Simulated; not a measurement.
## Zr$_{8}$O$_{15}$ (charge +2): geometry relaxation (part 3 of 3)

Zr$_{8}$O$_{15}$ (defect cell, 23 atoms in the cell, total charge +2); DFT PBE, scalar-relativistic, plane waves, PAW, spin-polarised; cutoff 420 eV, 2×2×2 k-mesh, Gaussian smearing of 0.02 eV, collinear spins. The structure derives from a Materials Project entry. It belongs to a series of runs on one base structure; here: V_O, charge +2, atoms relaxed at the host's cell.

Geometry of the input (Å; fractional positions):
```
-4.2974  0.0000  -5.2918
5.1896  5.2421  -0.0120
5.1896  -5.2421  -0.0120
Zr 0.2078  0.4351  0.4863
Zr 0.2124  0.9477  0.9909
Zr 0.7138  0.4951  0.9537
Zr 0.7077  0.9860  0.4430
Zr 0.3011  0.0269  0.5602
Zr 0.2901  0.5142  0.0530
Zr 0.7898  0.0554  0.0092
Zr 0.7808  0.5501  0.5128
O  0.1450  0.1957  0.0089
O  0.6288  -0.0038  0.6872
O  0.6571  0.5266  0.2002
O  0.9792  0.3942  0.1378
O  0.9894  0.8795  0.6219
O  0.5172  0.3577  0.6062
O  0.5262  0.8691  0.1122
O  0.4801  0.1384  0.8926
O  0.4732  0.6344  0.3931
O  0.0233  0.1115  0.3650
O  0.0221  0.6096  0.8640
O  0.3567  0.4949  0.8034
O  0.3499  0.9774  0.3082
O  0.8569  0.8104  0.9824
O  0.8576  0.3133  0.4850
```

### Output, continued
```
  k-point 3 ↓: bands = ["-37.9902", "-37.7939", "-37.7661", "-37.6487", "-37.5921", "-37.5664", "-37.5296", "-37.4844", "-16.4376", "-16.3700", "-16.2670", "-16.2511", "-16.1453", "-16.0681", "-16.0559", "-16.0074", "-15.9306", "-15.8863", "-15.8410", "-15.8230", "-15.7731", "-15.7587", "-15.7216", "-15.6751", "-15.6608", "-15.6260", "-15.5954", "-15.5703", "-15.5334", "-15.5048", "-15.4820", "-15.4353", "-7.4563", "-7.0429", "-6.7354", "-6.7012", "-6.5263", "-6.4235", "-6.3547", "-6.3071", "-5.9687", "-5.8845", "-5.8304", "-5.7239", "-5.6481", "-5.5672", "-5.5099", "5.1225", "5.2364", "5.4134", "5.5667", "5.6102", "5.8688", "5.9737", "6.0460", "6.1072", "6.1889", "6.2332", "6.3515", "6.5402", "6.6886", "6.8016", "6.8594", "6.9327", "7.0412", "7.1537", "7.2496", "7.3565", "7.4422", "7.5829", "7.6529", "7.7646", "7.9074", "7.9672", "8.0474", "8.1224", "8.2267", "8.3084", "8.3878", "8.4461", "8.5530", "8.6576", "8.7903", "8.8607", "8.9646", "9.0255", "9.1392", "9.1925", "9.2460", "9.3839", "9.4795", "9.8174", "13.0308", "13.8205", "13.9227", "14.0108", "14.0483", "14.3868", "14.4451", "14.5990", "14.6316", "14.8386", "14.8780", "15.0336", "15.1558", "15.2132", "15.3821", "15.4574", "15.6235", "15.6667", "15.7836", "15.9523", "15.9916", "16.1696", "16.2513", "16.3552", "16.4965"]
--- Relaxed structure (5 steps of the walk, 5 accepted, 0 SCFs on fresh bases) ---
  F+E_penalty+E_count = -42046.73210559 eV   max|allowed force component| = 1.232e-2 eV/Å
  atoms:
    - { symbol: Zr, position: [0.20567069233238786, 0.4275825274099372, 0.4818429289134374] }
    - { symbol: Zr, position: [0.2114238854039128, 0.9476339329409336, 0.9882407632770907] }
    - { symbol: Zr, position: [0.7163321379031161, 0.4986446591968572, 0.9593975202729741] }
    - { symbol: Zr, position: [0.7028921983459262, 0.9851920262416903, 0.4403276785907686] }
    - { symbol: Zr, position: [0.3106396933586743, 0.037039224920319996, 0.5625672006423724] }
    - { symbol: Zr, position: [0.2871825327234341, 0.5142906727242678, 0.048067782908262746] }
    - { symbol: Zr, position: [0.7896908815420044, 0.055245499848832924, 0.00736165527455962] }
    - { symbol: Zr, position: [0.7638452694824176, 0.5409320015828581, 0.5137886156504886] }
    - { symbol: O, position: [0.13438583309570412, 0.19371118066490006, -0.006896784692752261] }
    - { symbol: O, position: [0.6105297170028227, -0.024662074661401967, 0.6806271818969776] }
    - { symbol: O, position: [0.65942916064336, 0.5261124232362271, 0.20459356619115227] }
    - { symbol: O, position: [0.9824228882517749, 0.39580228698857, 0.14332999707850536] }
    - { symbol: O, position: [1.0006656185531733, 0.8623762592755942, 0.6124522708848624] }
    - { symbol: O, position: [0.5132858078766727, 0.3587087626138751, 0.6111844356579791] }
    - { symbol: O, position: [0.5254118325282432, 0.8699628609841166, 0.11458138761736453] }
    - { symbol: O, position: [0.48368274986224896, 0.14203145239273754, 0.8923169326834807] }
    - { symbol: O, position: [0.4722652859376596, 0.6327724362861955, 0.3946656760903893] }
    - { symbol: O, position: [0.023300967581783575, 0.1117855781287866, 0.3680409656614994] }
    - { symbol: O, position: [0.017928977025402214, 0.608143518747459, 0.8647247455115709] }
    - { symbol: O, position: [0.3613634814273725, 0.5058502708191842, 0.8029947181066267] }
    - { symbol: O, position: [0.36066372073224023, 0.9924487790695867, 0.310896640565823] }
    - { symbol: O, position: [0.8658561452189393, 0.8147875361352839, 0.992389833357793] }
    - { symbol: O, position: [0.867244343370731, 0.32308996145318686, 0.48969593445877335] }
--- Löwdin populations: 23 sites ---
  site symbol       q [e]    m [muB]
     0     Zr     10.4870    -0.0000
     1     Zr     10.4449     0.0000
     2     Zr     10.4706    -0.0000
     3     Zr     10.4184     0.0000
     4     Zr     10.4739     0.0000
     5     Zr     10.4569    -0.0000
     6     Zr     10.4457     0.0000
     7     Zr     10.4899    -0.0000
     8      O      6.6272    -0.0000
     9      O      6.6248    -0.0000
    10      O      6.6146     0.0000
    11      O      6.6787    -0.0000
    12      O      6.6769    -0.0000
    13      O      6.5967    -0.0000
    14      O      6.6511    -0.0000
    15      O      6.6704    -0.0000
    16      O      6.6661    -0.0000
    17      O      6.6216     0.0000
    18      O      6.6710    -0.0000
    19      O      6.6301     0.0000
    20      O      6.6125     0.0000
    21      O      6.5984    -0.0000
    22      O      6.6344     0.0000
  spilling = 0.004012 (of n_electrons = 184.000000)
```

### File populations.tsv
```
# site	symbol	l	j	q_up	q_dn
# orbitals = lowdin
# n_electrons = 184.000000
# spilling = 0.004012
0	Zr	0_4S	-	0.977386	0.977386
0	Zr	0_5S	-	0.195495	0.195495
0	Zr	1_4P	-	2.987621	2.987621
0	Zr	2_4D	-	1.083014	1.083014
1	Zr	0_4S	-	0.977886	0.977886
1	Zr	0_5S	-	0.199033	0.199033
1	Zr	1_4P	-	2.990035	2.990035
1	Zr	2_4D	-	1.055494	1.055494
2	Zr	0_4S	-	0.977092	0.977092
2	Zr	0_5S	-	0.200803	0.200803
2	Zr	1_4P	-	2.989449	2.989449
2	Zr	2_4D	-	1.067979	1.067979
3	Zr	0_4S	-	0.978401	0.978401
3	Zr	0_5S	-	0.197935	0.197935
3	Zr	1_4P	-	2.989825	2.989825
3	Zr	2_4D	-	1.043023	1.043023
4	Zr	0_4S	-	0.977014	0.977014
4	Zr	0_5S	-	0.193904	0.193904
4	Zr	1_4P	-	2.988190	2.988190
4	Zr	2_4D	-	1.077856	1.077856
5	Zr	0_4S	-	0.977514	0.977514
5	Zr	0_5S	-	0.200941	0.200941
5	Zr	1_4P	-	2.990213	2.990213
5	Zr	2_4D	-	1.059794	1.059794
6	Zr	0_4S	-	0.977534	0.977534
6	Zr	0_5S	-	0.199414	0.199414
6	Zr	1_4P	-	2.990055	2.990055
6	Zr	2_4D	-	1.055836	1.055836
7	Zr	0_4S	-	0.977179	0.977179
7	Zr	0_5S	-	0.196523	0.196523
7	Zr	1_4P	-	2.987345	2.987345
7	Zr	2_4D	-	1.083926	1.083927
8	O	0_2S	-	0.858961	0.858961
8	O	1_2P	-	2.454650	2.454650
9	O	0_2S	-	0.859149	0.859149
9	O	1_2P	-	2.453261	2.453261
10	O	0_2S	-	0.856263	0.856263
10	O	1_2P	-	2.451028	2.451028
11	O	0_2S	-	0.862633	0.862633
11	O	1_2P	-	2.476708	2.476708
12	O	0_2S	-	0.863253	0.863253
12	O	1_2P	-	2.475210	2.475210
13	O	0_2S	-	0.844104	0.844104
13	O	1_2P	-	2.454224	2.454225
14	O	0_2S	-	0.859921	0.859921
14	O	1_2P	-	2.465626	2.465626
15	O	0_2S	-	0.861410	0.861410
15	O	1_2P	-	2.473766	2.473766
16	O	0_2S	-	0.861066	0.861066
16	O	1_2P	-	2.471980	2.471980
17	O	0_2S	-	0.857016	0.857016
17	O	1_2P	-	2.453796	2.453796
18	O	0_2S	-	0.861476	0.861476
18	O	1_2P	-	2.474014	2.474014
19	O	0_2S	-	0.860299	0.860299
19	O	1_2P	-	2.454752	2.454752
20	O	0_2S	-	0.856568	0.856568
20	O	1_2P	-	2.449701	2.449701
21	O	0_2S	-	0.853866	0.853866
21	O	1_2P	-	2.445320	2.445320
22	O	0_2S	-	0.859857	0.859857
22	O	1_2P	-	2.457327	2.457327
```

### Trajectory as extended XYZ (Å, eV, eV/Å), 5 frames, from step=1 to step=5
```
23
Lattice="-4.2974 0.0000 -5.2918 5.1896 5.2421 -0.0120 5.1896 -5.2421 -0.0120" Properties=species:S:1:pos:R:3:forces:R:3 step=1 energy=-42046.27955
Zr    3.8888   -0.2680   -1.1104   -1.7993  -0.7542  -0.2544
Zr    9.1482   -0.2265   -1.1471    0.2021  -0.0067   0.0481
Zr    4.4513   -2.4037   -3.7945   -0.3015   0.2416  -0.1978
Zr    4.3747    2.8463   -3.7622   -0.1112   0.0971   0.2871
Zr    1.7528   -2.7957   -1.6001    0.7115   1.4634  -1.1026
Zr    1.6967    2.4175   -1.5420    0.0798  -0.0121   0.3366
Zr   -3.0588    0.2425   -4.1800    0.0156  -0.1172  -0.1894
Zr    2.1606    0.1956   -4.1445    0.9131  -1.0822   2.0427
O     0.4387    0.9794   -0.7699    0.0261   0.0694  -0.0312
O     0.8438   -3.6223   -3.3358   -0.1299  -0.0250   0.6074
O     0.9482    1.7109   -3.4857    0.2220  -0.3003  -0.6552
O    -1.4471    1.3441   -5.1883    0.4357  -0.0736  -0.1801
O     3.5396    1.3504   -5.2537   -1.0626  -0.2488  -0.2127
O     2.7799   -1.3029   -2.7484   -0.0188   0.1246   0.1775
O     2.8310    3.9680   -2.7962    0.0995  -0.1333  -0.0507
O     3.2873   -3.9536   -2.5530   -0.1989   0.2236   0.1372
O     3.2985    1.2648   -2.5166    0.1355  -0.3846  -0.1089
O     2.3725   -1.3289   -0.1291    0.4045   0.0136  -0.4252
O     7.5526   -1.3338   -0.1347   -0.2684   0.2469   0.0217
O     5.2050   -1.6170   -1.9029   -0.1037   0.4795   0.2192
O     5.1682    3.5082   -1.8669    0.3370  -0.4930   0.0689
O     5.6216   -0.9019   -4.5559   -0.0459  -0.0944   0.0381
O     0.4570   -0.9003   -4.5479    0.4580   0.7657  -0.5765
23
Lattice="-4.2974 0.0000 -5.2918 5.1896 5.2421 -0.0120 5.1896 -5.2421 -0.0120" Properties=species:S:1:pos:R:3:forces:R:3 step=2 energy=-42046.51082
Zr    3.7789   -0.3167   -1.1179    1.2856   0.7875   0.8617
Zr    9.1558   -0.2158   -1.1493   -0.3517   0.0142   0.0452
Zr    4.4787   -2.3994   -3.8167    0.6922  -0.4420  -0.1342
Zr    4.3798    2.8453   -3.7746   -0.0851  -0.1050   0.2989
Zr    1.7852   -2.7292   -1.6592   -0.6142  -1.3082   0.5571
Zr    1.6986    2.4380   -1.5408   -0.1311   0.4667  -0.0135
Zr   -3.0486    0.2556   -4.1896   -0.1886   0.0306   0.3776
Zr    2.2048    0.1143   -3.9936   -0.4655   1.1204  -1.7830
O     0.4412    1.0009   -0.7739    0.0308  -0.0253   0.0575
O     0.8156   -3.6584   -3.2870    0.0286   0.0667  -0.1219
O     0.9890    1.7003   -3.5274   -0.2231   0.1623   0.2475
O    -1.4116    1.3477   -5.2093   -0.1536  -0.1093   0.0267
O     3.3809    1.3303   -5.2648    0.0210  -0.0125  -0.0814
O     2.8441   -1.3495   -2.7375   -0.2622   0.0939   0.1592
O     2.8476    3.9697   -2.8084    0.1269  -0.0461   0.0161
O     3.2944   -3.9282   -2.5574    0.0691  -0.0713  -0.1010
O     3.3245    1.2621   -2.4895   -0.1534  -0.5002  -0.0422
O     2.3391   -1.3555   -0.1224    0.1950   0.2937  -0.2537
O     7.5382   -1.3047   -0.1285    0.1126  -0.2932   0.1850
O     5.1988   -1.5699   -1.9000    0.2036  -0.2001  -0.0915
O     5.1679    3.4898   -1.8680    0.1217   0.1595  -0.1321
O     5.6388   -0.8963   -4.5668   -0.0945   0.0442  -0.1088
O     0.4692   -0.8570   -4.5832   -0.1644  -0.1258   0.0304
23
Lattice="-4.2974 0.0000 -5.2918 5.1896 5.2421 -0.0120 5.1896 -5.2421 -0.0120" Properties=species:S:1:pos:R:3:forces:R:3 step=3 energy=-42046.66855
Zr    3.8243   -0.2729   -1.0984    0.1696  -0.1268   0.0058
Zr    9.1155   -0.2075   -1.1293   -0.0613   0.0917   0.0555
Zr    4.4919   -2.4099   -3.7986    0.0117  -0.1095   0.0157
Zr    4.3979    2.8853   -3.6791   -0.0936  -0.1353  -0.2759
Zr    1.7858   -2.7619   -1.6534   -0.0306   0.0956   0.0216
Zr    1.6834    2.4339   -1.5282    0.0193   0.0429  -0.1102
Zr   -3.0696    0.2571   -4.1938    0.0580  -0.0618   0.0821
Zr    2.1876    0.1236   -4.0714    0.0379   0.2593   0.1911
O     0.3863    1.0359   -0.7285    0.0538   0.0776  -0.0144
O     0.7924   -3.6667   -3.2520    0.0172  -0.1138  -0.0767
O     0.9727    1.7131   -3.5181    0.1400  -0.1880  -0.0172
O    -1.4361    1.3153   -5.2301    0.0947  -0.0663   0.0577
O     3.2915    1.2265   -5.4105    0.1079   0.1578   0.2550
O     2.8288   -1.3066   -2.7029   -0.0109  -0.0040  -0.0864
O     2.8754    3.9692   -2.7451   -0.3287   0.1487  -0.1609
O     3.2893   -3.9266   -2.6003    0.1345   0.0124  -0.0193
O     3.3210    1.2593   -2.5368   -0.0449  -0.0562   0.0159
O     2.4029   -1.3526   -0.1019   -0.0691  -0.1740  -0.0033
O     7.5704   -1.3912   -0.0695   -0.0526   0.0700  -0.1577
O     5.2464   -1.5730   -1.9300   -0.1291   0.1952   0.1619
O     5.2151    3.5670   -1.9006    0.1041   0.0679   0.0465
O     5.6448   -0.8965   -4.5922   -0.0187  -0.0841   0.0474
O     0.4931   -0.8476   -4.5951   -0.1098  -0.0985  -0.0333
23
Lattice="-4.2974 0.0000 -5.2918 5.1896 5.2421 -0.0120 5.1896 -5.2421 -0.0120" Properties=species:S:1:pos:R:3:forces:R:3 step=4 energy=-42046.72778
Zr    3.8416   -0.2862   -1.1009   -0.0690   0.0415   0.0322
Zr    9.1411   -0.2153   -1.1455   -0.0159   0.0309   0.0110
Zr    4.4873   -2.4202   -3.8128   -0.0488   0.0687   0.0110
Zr    4.3717    2.8432   -3.7375    0.0472   0.1102  -0.0125
Zr    1.7765   -2.7514   -1.6494    0.0015  -0.0170  -0.0725
Zr    1.6783    2.4451   -1.5287    0.0448  -0.0144   0.1025
Zr   -3.0660    0.2470   -4.1789   -0.0347   0.0496  -0.0005
Zr    2.1906    0.1446   -4.0540   -0.0096  -0.0781  -0.0094
O     0.3892    1.0540   -0.7103    0.0172   0.0120   0.0161
O     0.7753   -3.7096   -3.2287    0.0051   0.0447   0.0062
O     0.9547    1.6790   -3.4869    0.0117   0.0261  -0.0400
O    -1.4244    1.3271   -5.1995   -0.0053  -0.0306  -0.0396
O     3.3608    1.3187   -5.3046   -0.0529  -0.0309   0.0114
O     2.8280   -1.3233   -2.7329    0.0095  -0.0012   0.0164
O     2.8474    3.9622   -2.7985    0.0327  -0.0626   0.0119
O     3.2900   -3.9292   -2.5697   -0.0323  -0.0079   0.0172
O     3.3021    1.2532   -2.5055   -0.0043  -0.0138  -0.0587
O     2.3887   -1.3400   -0.1352    0.0105  -0.0092   0.0297
O     7.5724   -1.3434   -0.1163   -0.0433   0.0314   0.0016
O     5.2400   -1.5528   -1.9229    0.0219  -0.0436  -0.0896
O     5.2129    3.5810   -1.9347    0.0722  -0.0853   0.0013
O     5.6625   -0.9403   -4.6103    0.0138  -0.0068   0.0293
O     0.4902   -0.8699   -4.6020    0.0287  -0.0140   0.0251
23
Lattice="-4.2974 0.0000 -5.2918 5.1896 5.2421 -0.0120 5.1896 -5.2421 -0.0120" Properties=species:S:1:pos:R:3:forces:R:3 step=5 energy=-42046.73211
Zr    3.8357   -0.2844   -1.0993   -0.0003  -0.0107   0.0034
Zr    9.1378   -0.2129   -1.1420   -0.0016   0.0118  -0.0012
Zr    4.4882   -2.4153   -3.8081   -0.0038  -0.0049  -0.0048
Zr    4.3772    2.8562   -3.7366    0.0017  -0.0115   0.0051
Zr    1.7767   -2.7549   -1.6510    0.0009   0.0065   0.0002
Zr    1.6842    2.4440   -1.5264   -0.0034  -0.0080  -0.0070
Zr   -3.0687    0.2510   -4.1796    0.0071   0.0003   0.0027
Zr    2.1910    0.1423   -4.0547   -0.0054   0.0092   0.0073
O     0.3920    1.0516   -0.7134    0.0006   0.0022  -0.0009
O     0.7805   -3.6972   -3.2386   -0.0004   0.0002  -0.0029
O     0.9582    1.6854   -3.4983    0.0100  -0.0020   0.0003
O    -1.4240    1.3235   -5.2052   -0.0008   0.0123   0.0055
O     3.3534    1.3101   -5.3130    0.0012  -0.0022   0.0046
O     2.8275   -1.3235   -2.7278   -0.0036  -0.0007   0.0029
O     2.8514    3.9598   -2.7922   -0.0012   0.0031  -0.0002
O     3.2892   -3.9331   -2.5719   -0.0032  -0.0007  -0.0019
O     3.3024    1.2482   -2.5114    0.0031   0.0044  -0.0105
O     2.3900   -1.3433   -0.1291   -0.0032  -0.0014  -0.0020
O     7.5665   -1.3450   -0.1125    0.0017  -0.0013   0.0042
O     5.2394   -1.5577   -1.9279    0.0073   0.0017   0.0015
O     5.2139    3.5728   -1.9242    0.0026  -0.0096  -0.0050
O     5.6575   -0.9310   -4.6036   -0.0051  -0.0004   0.0006
O     0.4911   -0.8734   -4.5990   -0.0040   0.0019  -0.0019
```

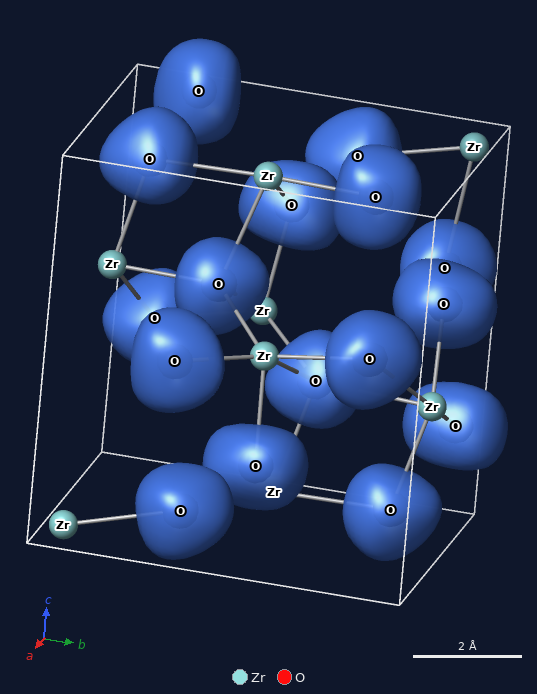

Isosurface of the ELF at 0.65 (blue), seen slightly off an axis. Core shells and regions of very low density are left out. Sticks mark near contacts. The outline is the calculation cell. Along the contacts the grid gives the following. Zr–O (2.04 Å): the ELF peaks at about 0.85 in the valence shell of O, 0.6 Å from its nucleus, and drops to about 0.25 between the two atoms. Zr–O (2.08 Å): the ELF peaks at about 0.85 in the valence shell of O, 0.6 Å from its nucleus, and drops to about 0.20 between the two atoms. The plotted fields are those of the smooth pseudo-waves, so they aren't physical inside the PAW spheres.

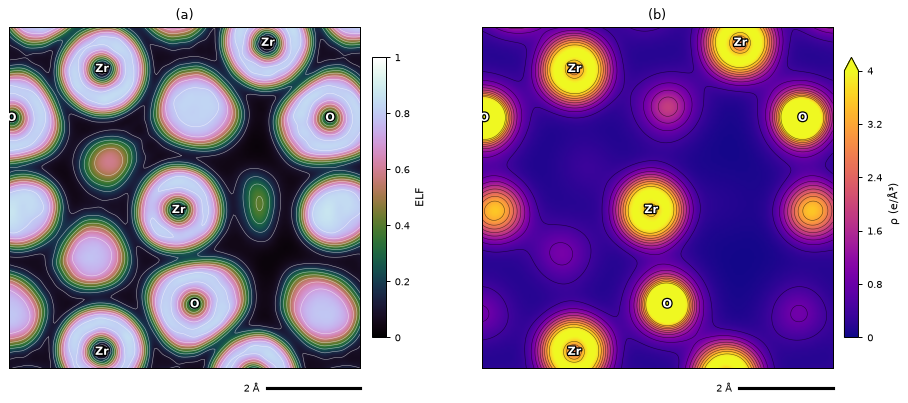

(a) electron localisation function; (b) valence electron density on the (010) plane of the calculation cell. Zr–O (2.05 Å): ρ is about 0.75 e/Å³ halfway; the ELF peaks at about 0.85 in the valence shell of O, 0.6 Å from its nucleus, and drops to about 0.25 between the two atoms. Zr–O (2.09 Å): the density is about 0.69 e/Å³ at the midpoint; the ELF peaks at about 0.85 in the valence shell of O, 0.6 Å from its nucleus, and drops to about 0.20 between the two atoms. Zr–O (2.20 Å): ρ is about 0.53 e/Å³ halfway; the ELF peaks at about 0.85 in the valence shell of O, 0.6 Å from its nucleus, and drops to about 0.20 between the two atoms. Zr–O (2.23 Å): ρ at the midpoint is about 0.48 e/Å³; the ELF peaks at about 0.85 in the valence shell of O, 0.6 Å from its nucleus, and drops to about 0.15 between the two atoms. Away from the nuclei the density in this plane falls to 0.04 e/Å³ at its lowest. The strong features right at Zr lie inside the PAW spheres (semicore, d or f shells) and say nothing about bonding.

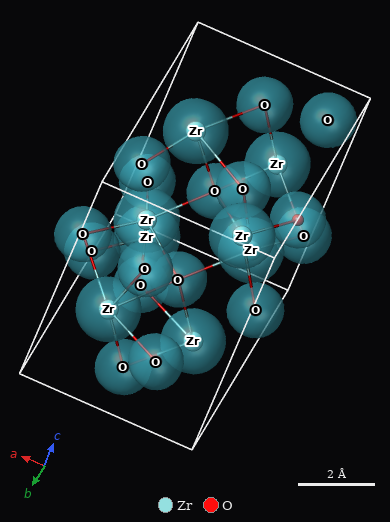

Isosurface of the valence electron density at 1 e/Å³ (cyan), seen at an oblique angle. Sticks mark near contacts. The outline is the calculation cell. At this value the density breaks into separate islands; it holds about 65 % of the electrons treated as valence (semicore included). It is pinched off along the Zr–O (2.04 Å), Zr–O (2.08 Å), Zr–O (2.12 Å) and Zr–O (2.16 Å) contacts. On the grid the lowest density along these lines, outside the cores, is 0.76 e/Å³ (Zr–O, 2.04 Å), 0.68 e/Å³ (Zr–O, 2.08 Å), 0.63 e/Å³ (Zr–O, 2.12 Å) and 0.57 e/Å³ (Zr–O, 2.16 Å).

### Key numbers

- outcome: converged
- electrons treated: 184
- free energy: −42046.7321 eV
- Fermi energy: 11.424 eV
- gap on the k-point mesh: 3.21 eV
- net moment of the cell: 0.00 μB
- integrated absolute moment: 0.00 μB
- final volume: 288.46 Å³
- largest force (length of the vector) at the end: 0.014 eV/Å
- wall time: 48 s (CPU time 6.1 min)
- peak memory: 1.5 GiB

Warnings of the run: starting moments were lost or changed.

Hardware used: 8 threads of Arm Neoverse V1. The machine was shared with other jobs. The program was a development build.
